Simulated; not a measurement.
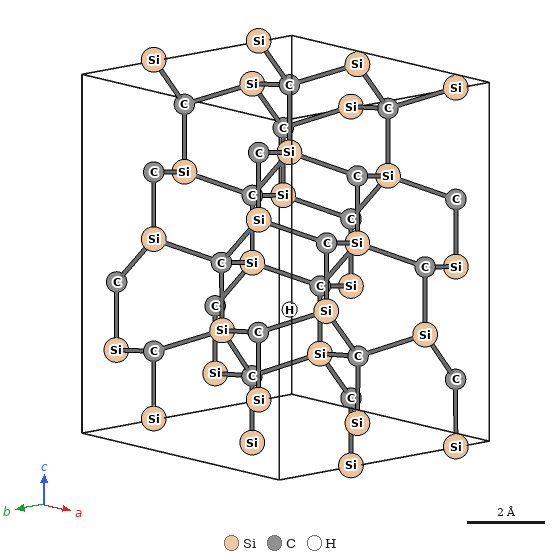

Shown here is a ball-and-stick view of the crystal, taken from a general direction. The box is the supercell; atoms on or close to its faces, edges and corners are drawn wherever they repeat. The host is SiC, in a cell of 32 sites, and the cell is neutral.

**What kind of defect was put in?**

An interstitial hydrogen atom. It has no bonds drawn to it.

Results below were computed with DFT PBE, scalar-relativistic, plane waves, PAW; the settings were wavefunction cutoff 420 eV, a 2×2×2 k-point mesh, Gaussian smearing of 0.01 eV, collinear spins.

**Is there a net spin in the supercell?**

Yes, a net moment of 0.5 μB per cell in this solution, though bands are partly filled on the k-mesh, so it needn't be a moment of the defect.

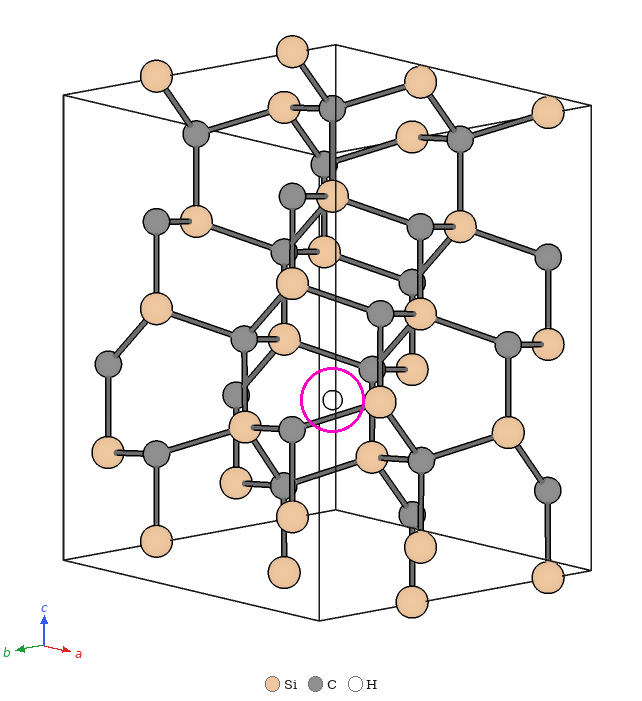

The same cell with a ring at the defect's site.

The atoms were relaxed in the host's cell with DFT PBE, scalar-relativistic, plane waves, PAW.

The PBE relaxation behind this (33 atoms in its input) took 80 s on 4 threads of Arm Neoverse V1, with a peak memory of 1.3 GiB. Command: `dft run input.yaml --threads 4 --pin off --max-ram 10240MiB --backend cpu --events-out ev --progress --plain --runs-dir out`. The machine was shared, and the program was a development build.
